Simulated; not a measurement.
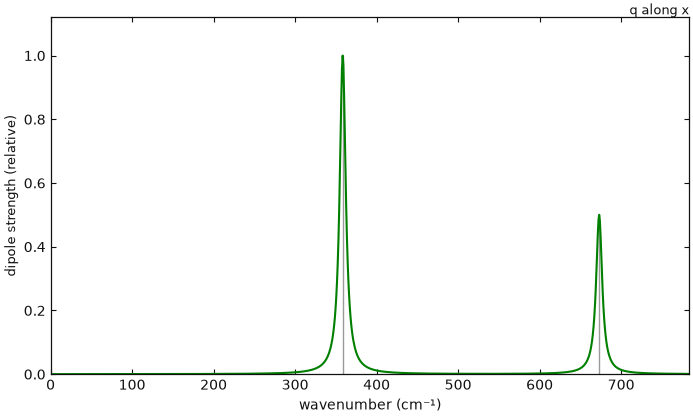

Computed with an electronic-structure code: optical phonons of an insulator on the approach to the zone centre along x, y and z with the field of polar modes, imaginary frequencies are negative; plane waves with PAW datasets. Level: PBE, no spin polarisation.

wave cutoff 420 eV; k mesh 10×10×10; occupations fixed; pressure −1 GPa.

Starting cell:
```
Mg O
1.0
     0.00000    2.13173    2.13173
     2.13173    0.00000    2.13173
     2.13173    2.13173    0.00000
Mg O
1 1
Direct
  0.00000 0.00000 0.00000
  0.50000 0.50000 0.50000
```

Caption: Polar optical modes, transverse and longitudinal, approaching the zone centre along x for MgO, space group Fm-3m (No. 225). Lines are broadened by Lorentzians of 9 cm⁻¹ full width; the spectrum is scaled to its strongest line.

The transverse (TO, twofold) lines lie at 358.4 and the longitudinal (LO) ones at 673.0 cm⁻¹, the same along x, y and z by the cubic symmetry.

The PBE phonon run behind this needed 12 s on one thread of Intel Xeon Platinum 8259CL (Skylake/Cascade Lake), with a peak memory of 0.43 GiB. The host was shared, so the time is rough. The program was a development build.
